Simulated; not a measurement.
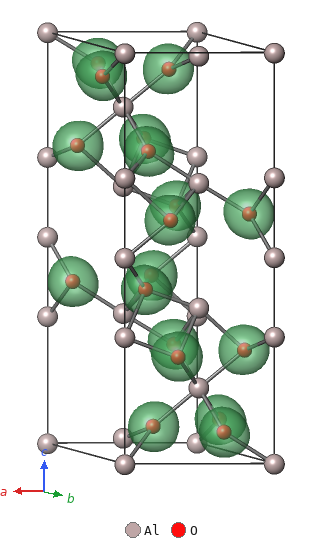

Al2O3. Isosurface of the valence electron density at 0.8 e/Å³ (green), seen at an oblique angle. Sticks mark near contacts.

Space group R3; a cell that goes back to a database of computed crystals (as listed there, or changed since), not necessarily the ambient phase.

These are results of DFT LDA, scalar-relativistic, plane waves, PAW, not measurements.

The density is the valence pseudo-density of a PAW calculation; it isn't the true density close to the nuclei.

How is the density connected at this value?

Answer. At this value the density breaks into separate islands; it holds about 65 % of the electrons treated as valence. It bridges none of the near contacts. It is pinched off along the sampled Al–O (1.82 Å), Al–O (1.89 Å) and Al–O (1.98 Å) contacts. On the grid the lowest density along these lines, outside the cores, is 0.57 e/Å³ (Al–O, 1.82 Å), 0.49 e/Å³ (Al–O, 1.89 Å) and 0.42 e/Å³ (Al–O, 1.98 Å).

The LDA single point behind this (10 atoms in its input) needed 6.7 s (wall time) on 2 threads of virtual AMD Turin (Zen 5), with a peak memory of 0.4 GiB. The host was shared, so the time is rough. The program was a development build.
